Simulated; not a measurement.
# Run report: AlN, geometry relaxation (part 2 of 2)

Continued. System: AlN (F-43m, 2 atoms in the cell). Method: DFT, r2SCAN, plane waves, PAW, no spin polarisation; cutoff 500 eV, 1×1×1 k-mesh, Gaussian smearing of 0.02 eV. The structure derives from a Materials Project entry. Some settings of this run were made unusual or wrong on purpose.

Geometry of the input (Å; fractional positions):
```
0.0000  2.1840  2.1840
2.1840  0.0000  2.1840
2.1840  2.1840  0.0000
Al 0.0000  0.0000  0.0000
N  0.7500  0.7500  0.7500
```

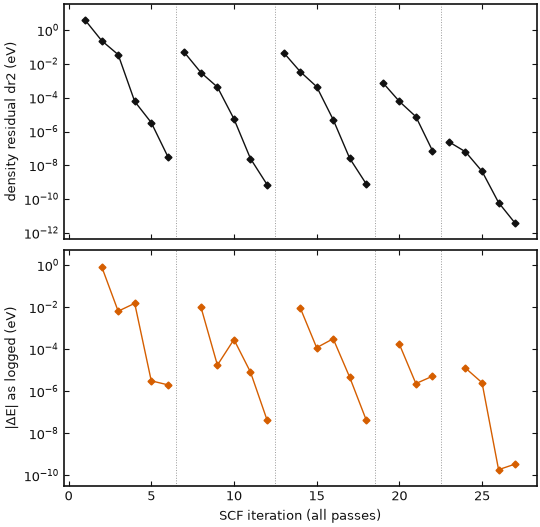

Convergence of the self-consistent field: density residual dr2 and size of the energy change against the SCF iteration. The dotted lines part the SCF passes of the relaxation: geometry steps, rejected trials and re-solves on a re-selected basis. The 5 passes take 4 to 6 iterations each, 27 in all.

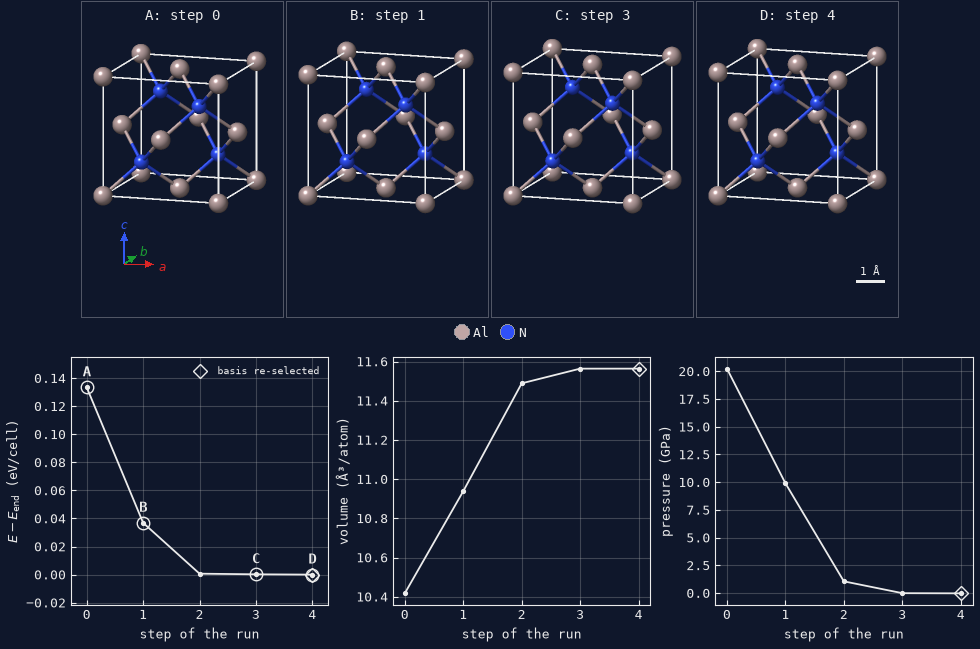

Frames of the relaxation (ball-and-stick view of the cell 4 times as large as that of the calculation, set on its symmetry axes, seen slightly off an axis) above the curves, on which the letters mark them (the first geometry is step 0 here and step 1 in the log).

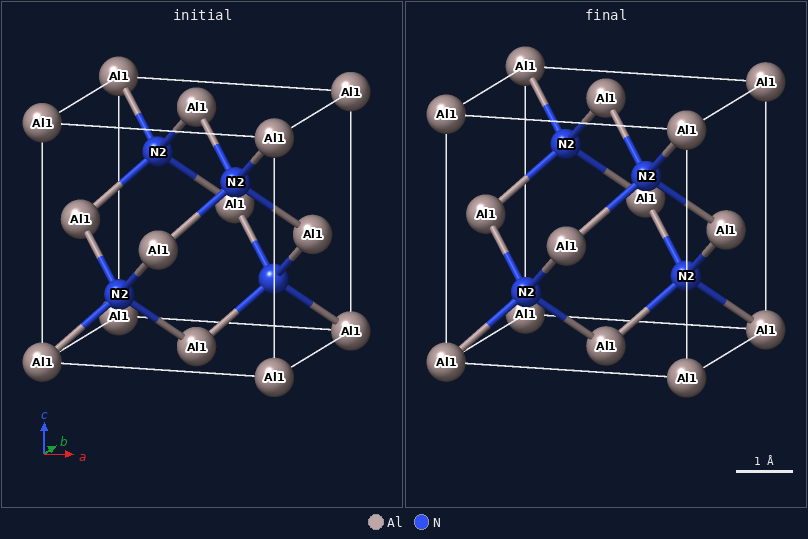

Before (left) and after (right) the relaxation, at one scale (ball-and-stick view of the cell 4 times as large as that of the calculation, set on its symmetry axes, seen slightly off an axis). The atoms keep their places relative to the cell (all moves are under 0.005 Å). The drawn cell changes as follows: a = b = c 4.368 → 4.523 Å (+3.5 %); the volume changes by +11.0 %. Among the contacts that change: Al1–N2 1.891 → 1.958 Å. The space group stays F-43m (No. 216). The energy falls by 0.133 eV per cell of the calculation in 3 geometry steps. All forces vanish by symmetry, so only the cell relaxes. The pressure goes from 20.24 to −0.02 GPa. A last SCF at the same geometry on a re-selected plane-wave basis shifts the energy by −0.2 meV per cell of the calculation. (Atoms are counted from 1 in the order of the input.)

```
basis re-selected at this cell: Δ(F+E_penalty+E_count) = -2.213e-4 eV, ΔP = -0.016 GPa vs the last step (what re-selecting the basis moved, of the pressure what is left beyond the Pulay correction that the steps carried, after the strain that the cell walked since its last selection, with what the two solves' SCF thresholds leave and, on support functions, any second-order correction that the steps lacked; it is no measure of the basis error at this ecutwfc). This SCF's stress stands 2.15e-2 GPa from its target on what of the cell is left free (relax.cell.stress_tol is 5.00e-2 GPa) and its largest allowed force component is 3.40e-27 eV/Å (relax.f_tol is 1.00e-2 eV/Å): within both
SCF converged after 5 iterations
Free energy (F): -916.855218 eV
Harris-Foulkes:  -916.855218 eV  (|F-HF|=1.16e-11)
Internal energy: -916.855218 eV  (E = F + TS)
E sigma→0 (E₀):  -916.855218 eV
Fermi energy:    9.341883 eV
--- Per-component energies (eV) ---
  E_band       = 31.486684
  E_kinetic    = 181.064520
  E_local      = -253.690847  (includes V_loc(G=0)·N_el)
  E_nonlocal   = 45.865940
  E_hartree    = 97.290564
  E_xc         = -98.835004
  E_vxc        = -119.499901  (∫ρ·V_xc dr)
  E_paw        = -602.001821  (= ΣΔE_a)
  E_vpaw       = -23.526654  (= ΣTr[D̂ρ^β])
  E_aug_tail   = 0.000026  (compensation charges beyond the density's cutoff)
  E_vtau       = 6.692460  (kinetic-family band-sum trace: ∫τ·v_τ [+ j·A + Jᵃ·Aᵃ] dr)
  E_ewald      = -286.458924
  E_core_change = -0.089673  (= ΣΔE_core)
  E_smearing   = -0.000000  (= −TS)
  E_closure    = 0.000000  (closes the sum)
  Σ components = -916.855218   (vs F -916.855218, Δ=0.00e0)
--- Forces (eV/Å), atoms counted from 1 ---
  atom   1  Al    -0.00000000    -0.00000000    -0.00000000
  atom   2  N      0.00000000     0.00000000     0.00000000
  max |Σ_I F_I| component: 3.30e-27 eV/Å
--- Stress (GPa, compression-positive) ---
       -0.021457      -0.000000      -0.000000
       -0.000000      -0.021457      -0.000000
       -0.000000      -0.000000      -0.021457
  P = ⅓ Tr σ = -0.0215 GPa (-0.215 kbar)
--- Band table (eV) ---
  k-point 0: bands = ["-7.7077", "7.8170", "7.8170", "7.8170", "10.8666", "18.5508", "18.5508", "18.5508"]
--- Relaxed structure (4 steps of the walk, 4 accepted, 1 SCFs on fresh bases) ---
  F+E_penalty+E_count = -916.85521759 eV   max|allowed force component| = 3.399e-27 eV/Å   (the final SCF, on the basis selected at the relaxed cell)
  cell:  # Å, volume = 23.1274 Å³
    - [1.46794265169679e-33, 2.261337318026918, 2.261337318026918]
    - [2.261337318026918, 5.616044490513708e-34, 2.261337318026918]
    - [2.261337318026918, 2.261337318026918, 6.834156660402377e-34]
  atoms:
    - { symbol: Al, position: [-4.845519696010911e-35, 2.1816320906210263e-35, -3.5595049899606213e-35] }
    - { symbol: N, position: [0.7500000000000001, 0.7500000000000001, 0.7500000000000001] }
```

Trajectory as extended XYZ (Å, eV, eV/Å), 5 frames, from step=1 to step=5:
```
2
Lattice="0.0000 2.1840 2.1840 2.1840 0.0000 2.1840 2.1840 2.1840 0.0000" Properties=species:S:1:pos:R:3:forces:R:3 step=1 energy=-916.72177 pressure_GPa=20.24
Al    0.0000    0.0000    0.0000    0.0000   0.0000   0.0000
N     3.2760    3.2760    3.2760    0.0000   0.0000   0.0000
2
Lattice="0.0000 2.2198 2.2198 2.2198 0.0000 2.2198 2.2198 2.2198 0.0000" Properties=species:S:1:pos:R:3:forces:R:3 step=2 energy=-916.81831 pressure_GPa=9.90
Al    0.0000    0.0000    0.0000    0.0000   0.0000   0.0000
N     3.3297    3.3297    3.3297    0.0000   0.0000   0.0000
2
Lattice="0.0000 2.2564 2.2564 2.2564 0.0000 2.2564 2.2564 2.2564 0.0000" Properties=species:S:1:pos:R:3:forces:R:3 step=3 energy=-916.85455 pressure_GPa=1.06
Al    0.0000    0.0000    0.0000    0.0000   0.0000   0.0000
N     3.3847    3.3847    3.3847    0.0000   0.0000   0.0000
2
Lattice="0.0000 2.2613 2.2613 2.2613 0.0000 2.2613 2.2613 2.2613 0.0000" Properties=species:S:1:pos:R:3:forces:R:3 step=4 energy=-916.85500 pressure_GPa=-0.01
Al    0.0000    0.0000    0.0000    0.0000   0.0000   0.0000
N     3.3920    3.3920    3.3920    0.0000   0.0000   0.0000
2
Lattice="0.0000 2.2613 2.2613 2.2613 0.0000 2.2613 2.2613 2.2613 0.0000" Properties=species:S:1:pos:R:3:forces:R:3 step=5 energy=-916.85522 pressure_GPa=-0.02
Al    0.0000    0.0000    0.0000    0.0000   0.0000   0.0000
N     3.3920    3.3920    3.3920    0.0000   0.0000   0.0000
```

What the run reported:

- outcome: converged
- space group (tolerance 0.01 Å): F-43m (216)
- electrons treated: 8
- free energy: −916.8552 eV
- Fermi energy: 9.342 eV
- gap on the k-point mesh: 3.05 eV
- pressure: −0.02 GPa
- final volume: 23.13 Å³
- largest force (length of the vector) at the end: under 0.001 eV/Å
- final cell: a = 3.198 Å, b = 3.198 Å, c = 3.198 Å, α = 60.00°, β = 60.00°, γ = 60.00°
- hardware: 1 thread of Arm Neoverse V2, 24 GiB of memory available, shared host
- wall time: 2.8 s
- peak memory: 0.3 GiB

What went wrong:

A setting was made wrong on purpose: one k-point for a small cell (`kpoints.mp_grid.grid`). One point cannot sample the zone of a small cell. The program still converged; that alone doesn't make its numbers results for the intended system.
